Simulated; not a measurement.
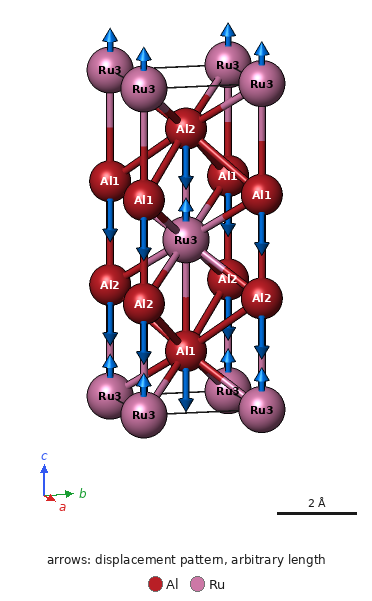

One vibrational mode of crystalline Al2Ru at the zone centre. The blue arrows give the relative displacements of the atoms. Style: ball-and-stick. Shown: the conventional cell (2 times the calculation's cell), slightly off an axis. Lengths and directions refer to the drawn axes.

These are results of DFT PBEsol, scalar-relativistic, plane waves, PAW, not measurements.

Input
```yaml
crystal:
  lattice:
    - [-1.5624001342, 1.5624001342, 4.2062226022]
    - [1.5624001342, -1.5624001342, 4.2062226022]
    - [1.5624001342, 1.5624001342, -4.2062226022]
  atoms:
    - { symbol: Al, position: [0.6589376767, 0.6589376767, 0.0] }
    - { symbol: Al, position: [0.3410623233, 0.3410623233, 0.0] }
    - { symbol: Ru, position: [0.0, 0.0, 0.0] }
basis:
  ecutwfc: 420
kpoints:
  mp_grid: { grid: [18, 18, 18] }
hamiltonian:
  xc: pbesol
scf:
  occupations: { method: fermi_dirac, width: 0.15 }
output:
  eigenvalues: true
phonons:
  method: dfpt
  eigenvectors: true
```

Launched with:
```bash
dft run input.yaml --threads 1 --pin off --max-ram 3072MiB --backend cpu --events-out ev --progress --plain --runs-dir out
```

The frequencies depend somewhat on the k-mesh and the smearing.

### Give the symmetry, activity and frequency of this mode.

This is the A₂u mode at 7.50 THz, the lowest optical level, infrared-active by symmetry. The Al sublattice moves against the Ru sublattice, along c; the kinetic energy is shared as Al 65 %, Ru 35 %. The crystal is a metal, so free carriers screen the infrared response.

A run of the PBEsol phonon calculation behind this needed 4.3 min (wall time) on one thread of Arm Neoverse V2, with a peak memory of 1.7 GiB. The host was shared, and the program was a development build.
